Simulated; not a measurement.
```
Au In Yb
1.0
     7.70800    0.00000    0.00000
    -3.85400    6.67532    0.00000
     0.00000    0.00000    4.02700
Au In Yb
3 3 3
Direct
  0.33333 0.66667 0.00000
  0.66667 0.33333 0.00000
  0.00000 0.00000 0.50000
  0.24505 0.00000 0.00000
  0.75495 0.75495 0.00000
  0.00000 0.24505 0.00000
  0.58505 0.00000 0.50000
  0.41495 0.41495 0.50000
  0.00000 0.58505 0.50000
```

Space group P-62m; not relaxed (largest force 0.7 eV/Å); computed pressure about 5 GPa in this cell; Hubbard U of 4.9 eV on Yb f only; the program warned that a starting moment wasn't kept; spin-polarised, but the moments vanished.

Method: DFT, PBE+U, PAW, plane waves, scalar-relativistic.

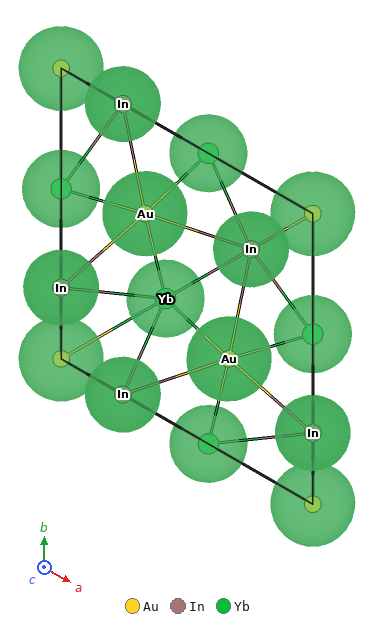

YbInAu. Isosurface of the valence charge density (pseudo) at 0.5 e/Å³ (green), seen along the c axis. Sticks mark near contacts.

Q: What does this surface tell about the bonding?

A: At this value the density breaks into separate islands; it holds about 85 % of the electrons treated as valence (semicore included). It bridges none of the near contacts. It is pinched off along the sampled In–Au (2.76 Å), Yb–Au (3.07 Å), Yb–In (3.30 Å) and In–Au (2.97 Å) contacts. On the grid the lowest density along these lines, outside the cores, is 0.33 e/Å³ (In–Au, 2.76 Å), 0.17 e/Å³ (Yb–Au, 3.07 Å), 0.11 e/Å³ (Yb–In, 3.30 Å) and 0.25 e/Å³ (In–Au, 2.97 Å).

Timing: the run behind this (9 atoms in its input) needed 35 s of wall time on 4 threads of Arm Neoverse V1, with a peak memory of 1 GiB. The command was `dft run input.yaml --threads 4 --pin off --max-ram 9216MiB --backend cpu --events-out ev --progress --plain --runs-dir out`. The host was shared, and the program was a development build.
